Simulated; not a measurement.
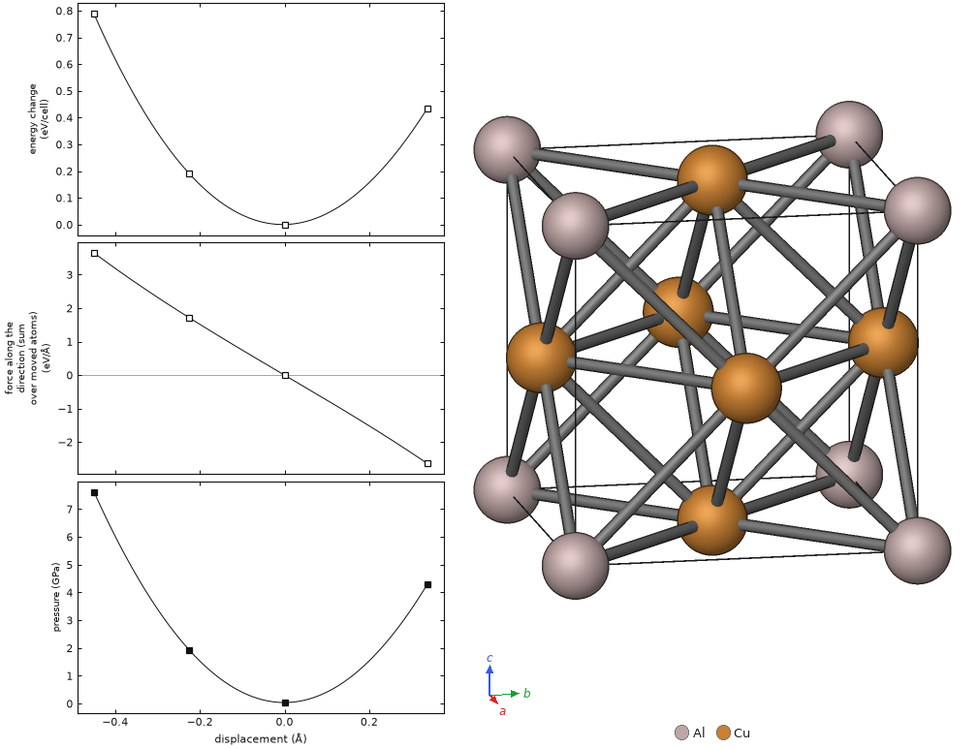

The picture above shows the energy change, force along the direction (sum over moved atoms) and pressure against displacement for AlCu₃, space group Pm-3m (No. 221). The cell is drawn beside the plot.

Starting cell:
```yaml
crystal:
  lattice:
    - [3.64182, 0.00000, 0.00000]
    - [0.00000, 3.64182, 0.00000]
    - [0.00000, 0.00000, 3.64182]
  atoms:
    - { symbol: Al, position: [0.00000, 0.00000, 0.00000] }
    - { symbol: Cu, position: [0.50000, 0.50000, 0.00000] }
    - { symbol: Cu, position: [0.50000, 0.00000, 0.50000] }
    - { symbol: Cu, position: [0.00000, 0.50000, 0.50000] }
```

Computed with an electronic-structure code: one atom of a crystal moved along a line, all else fixed, by plane-wave density functional theory with PAW datasets, free energies less that of the undisturbed cell, pressure positive in compression; scalar-relativistic. Level: r2SCAN, no spin polarisation.

```tsv
setting	value
wave cutoff	500 eV
k mesh	14×14×14
occupations	Gaussian
smearing width	0.15 eV
k shift	(0, 0, 0) (mesh steps)
start	relaxed
moved atom	1
direction	(0, 0, 1) (Cartesian unit vector)
```

Is the given structure stable along this path?

Answer. Yes: the energy rises on both sides of the starting structure, which is therefore a minimum along this path.

What does the force along the direction (sum over moved atoms) do across the range?

Answer. It falls from 3.65 eV/Å at displacement −0.4500 Å to −2.64 eV/Å at 0.3375 Å, and changes sign near 0.00 Å.

Read off the course of the pressure.

Answer. It goes from 7.620 GPa at displacement −0.4500 Å to 4.299 GPa at 0.3375 Å, not monotonically, with a low of 0.037 GPa at 0.0000 Å.

Run times: 4 of the runs behind this (r2SCAN single point; inputs of 4 atoms) took 26 s to 1.9 min of wall time each, on one thread of Arm Neoverse V2. Launch command: `dft run input.yaml --threads 1 --pin off --max-ram 2560MiB --backend cpu --events-out ev --progress --plain --runs-dir out`. The hosts were shared, and the program was a development build.
